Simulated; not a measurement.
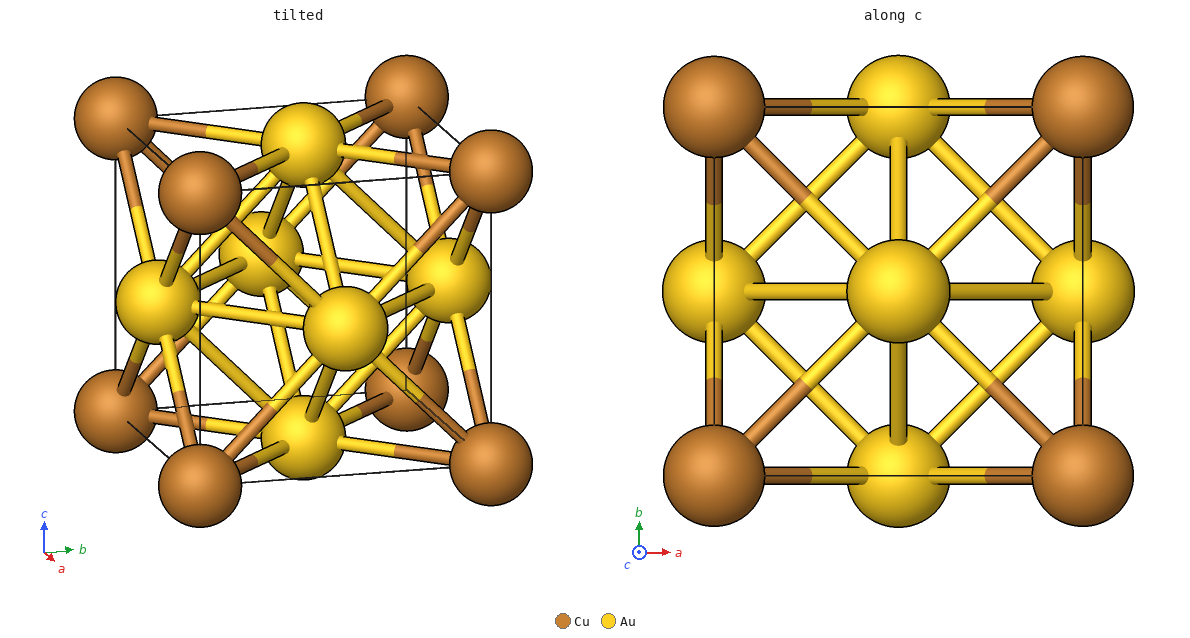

We look at a ball-and-stick model of the crystal slightly off an axis and along the c axis. The edges of the conventional unit cell are marked. Cell: a = 4.05 Å, b = 4.05 Å, c = 4.05 Å, α = 90.00°, β = 90.00°, γ = 90.00°.

The model was built from a structure as deposited in the Crystallography Open Database. Earlier steps of the study may have refined or changed the cell and positions. An electronic-structure calculation with the program was run on it.

Question: Describe the crystal.

Answer: The structure is one of CuAu3. Space group Pm-3m (No. 221), lattice primitive cubic. The structure is of the kind named Cu₃Au (L1₂) type. The cell comprises 1 formula unit: 1 Cu, 3 Au. Each Cu has twelve Au in a cuboctahedral arrangement at about 2.9 Å. Au is coordinated by eight Au and four Cu in a cuboctahedral arrangement (about 2.9 Å to Au, 2.9 Å to Cu). The bonds build a three-dimensional framework.

All computed values are from DFT PBE, scalar-relativistic, plane waves, PAW. Settings: E_cut = 420 eV, Brillouin-zone sampling on a 10×10×10 mesh, Gaussian smearing of 0.1 eV, no spin polarisation.

Question: How large a gap does the method give, if there is one?

Answer: No gap: in this calculation bands cross the Fermi level.

Question: State the Bader charges by element.

Answer: Cu +0.39 e; Au -0.13 e.

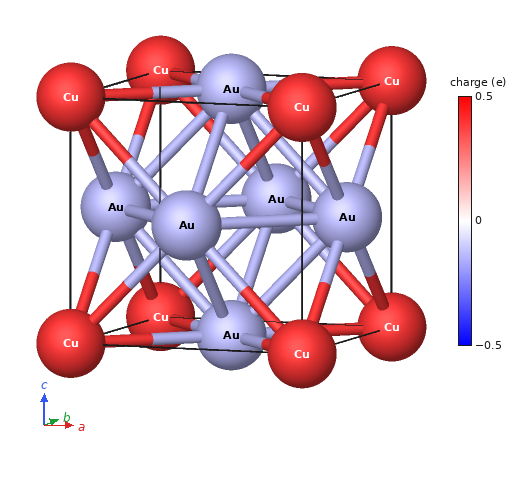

The atoms coloured by those charges. The run's cell of 4 atoms is drawn.

Question: Does this geometry sit at a stationary point of the energy?

Answer: Yes. All forces vanish to within 0.01 eV/Å. The pressure is 0.0 GPa, close to zero.

Cost: the PBE single point behind this (4 atoms in its input) took 42 s of wall time on one thread (processor not recorded). The program was a development build.
